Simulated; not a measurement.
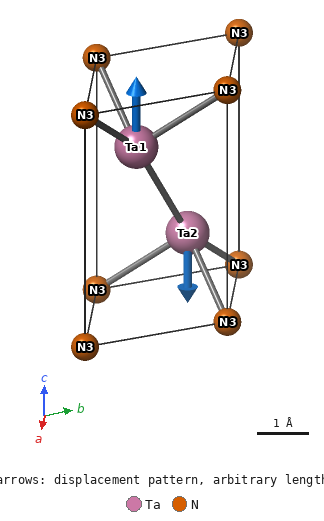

Lattice vibrations of a crystal of Ta2N, space group P-3m1 (No. 164), at the zone centre. The optical levels lie at 98 (×2), 191, 506 (×2), 548 cm⁻¹. One mode is drawn. The blue arrows are the displacements of the atoms (eigenvector over the root of the mass), of arbitrary overall length and sign. The picture is a ball-and-stick view of the cell of the calculation, seen from a free direction.

Method: DFT PBE, scalar-relativistic, plane waves, PAW. Settings: plane-wave cutoff 420 eV; k-point mesh 18 × 18 × 10; occupations gaussian; smearing width 0.15 eV; no spin polarisation.

### Which of these frequencies is the drawn mode's?

The level at 191 cm⁻¹. This is the A₁g mode, optical level 2 of 4, counted from below, Raman-active by symmetry. The N atoms stay at rest; all motion is along c; atoms of one kind move against one another, with no net shift of their sublattice.

Run time: a run of the PBE phonon calculation behind this needed 32 s of wall time on 2 threads of AMD EPYC 9R45 (Zen 5), with a peak memory of 1.1 GiB. The host was shared with other jobs. The program was a development build.
